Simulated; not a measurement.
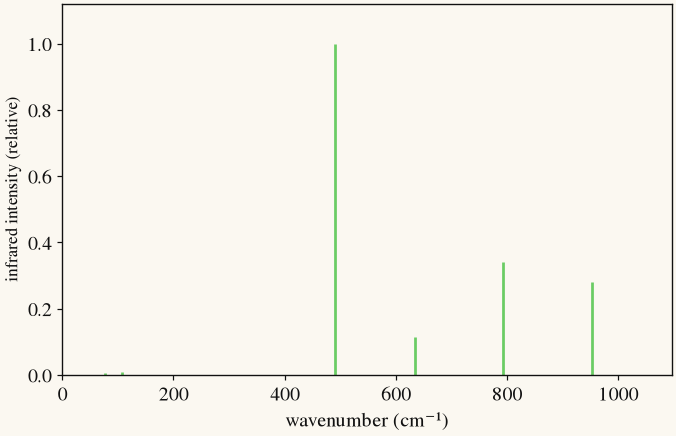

The figure shows the infrared spectrum of the zone-centre phonons. The spectrum is scaled to its strongest line. These are zero-field (TO) frequencies; inactive modes don't show.

Method: perturbation theory at the zone centre of a relaxed insulator, optical modes (intensities summed over a level), dielectric tensors and Born charges, a negative frequency is imaginary, spin-unpolarised plane waves. Level: PBEsol.

For which of these solids was it computed?
A. As₂Ru, Pnnm (No. 58), 16.5 Å³/atom
B. Sr₂H₃I, P-3m1 (No. 164), 18.9 Å³/atom
C. KI, P6_3/mmc (No. 194), 43.1 Å³/atom
D. SrZn₂As₂, P-3m1 (No. 164), 21.8 Å³/atom

Answer. B, Sr₂H₃I: strongest line at 489.9, highest clear line at 952.7 cm⁻¹. The others give: SrZn₂As₂, strongest line at 189.6, highest clear line at 189.6 cm⁻¹; As₂Ru, strongest line at 203.7, highest clear line at 287.7 cm⁻¹; KI, strongest line at 95.2, highest clear line at 102.5 cm⁻¹.

For As₂Ru, limits of the calculation: response not fully shown to be converged on the k mesh.

For Sr₂H₃I, limits of the calculation: response not fully shown to be converged on the k mesh.

For SrZn₂As₂, limits of the calculation: response not fully shown to be converged on the k mesh.

Timing: 4 timed runs behind this (PBEsol phonon) took 64 s to 3.9 min of wall time each, on 2 to 4 threads of Arm Neoverse V1 or Arm Neoverse V2. Launch command of the longest: `dft run input.yaml --threads 4 --pin off --max-ram 5529MiB --backend cpu --events-out ev --progress --plain --runs-dir out`. The hosts were shared, and the program was a development build.
